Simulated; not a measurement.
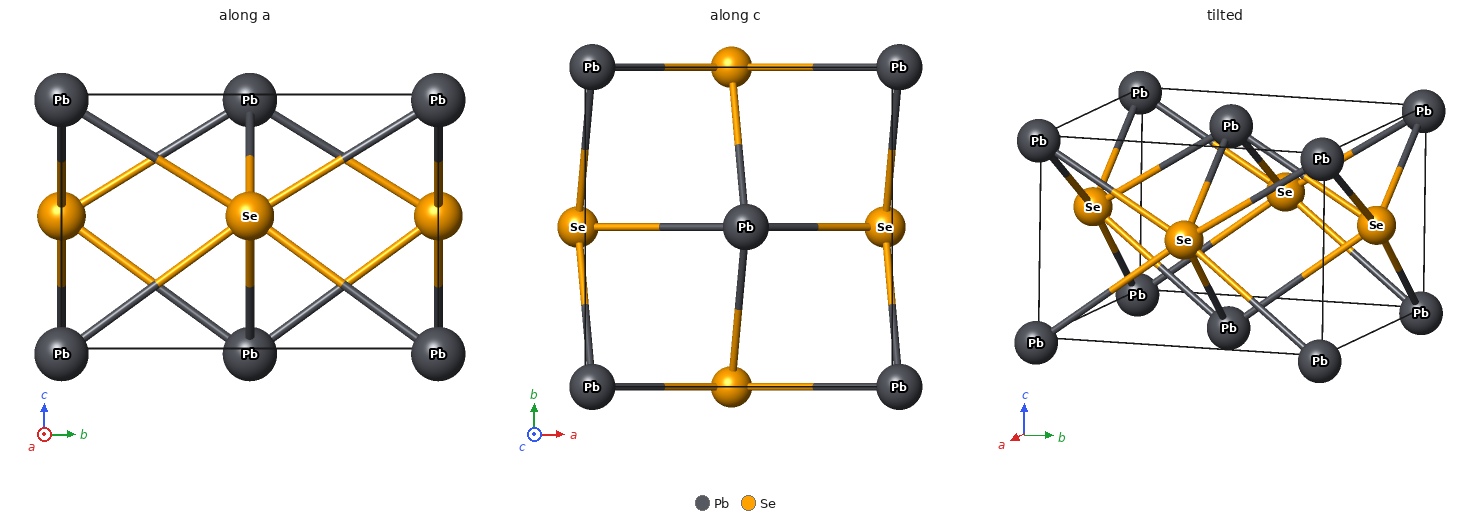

Drawn in the ball-and-stick manner and seen along the a axis, along the c axis and slightly off an axis. The conventional unit cell is drawn as a box.

Unit-cell dimensions: a = 5.24 Å, b = 5.45 Å, c = 3.68 Å, α = 90.00°, β = 92.09°, γ = 90.00°.

Bonds are drawn for Pb–Se up to 3.46 Å (cut-off distances).

What is the chemical formula?

Answer. PbSe. The cell holds 2 Pb, 2 Se, counting shared atoms by their share.

What are the crystal system and the lattice centring?

Answer. Base-centred monoclinic.

Is the bonded network molecular, chain-like, layered or three-dimensional?

Answer. The bonds build a three-dimensional framework.

Origin of the cell: a structure listed in the Materials Project. The cell was then strained or its atoms displaced on purpose. It went into a calculation with the program.

Cost: the r2SCAN single point behind this (2 atoms in its input) needed 1.7 min (wall time) on one thread (processor not recorded). The program was a development build.
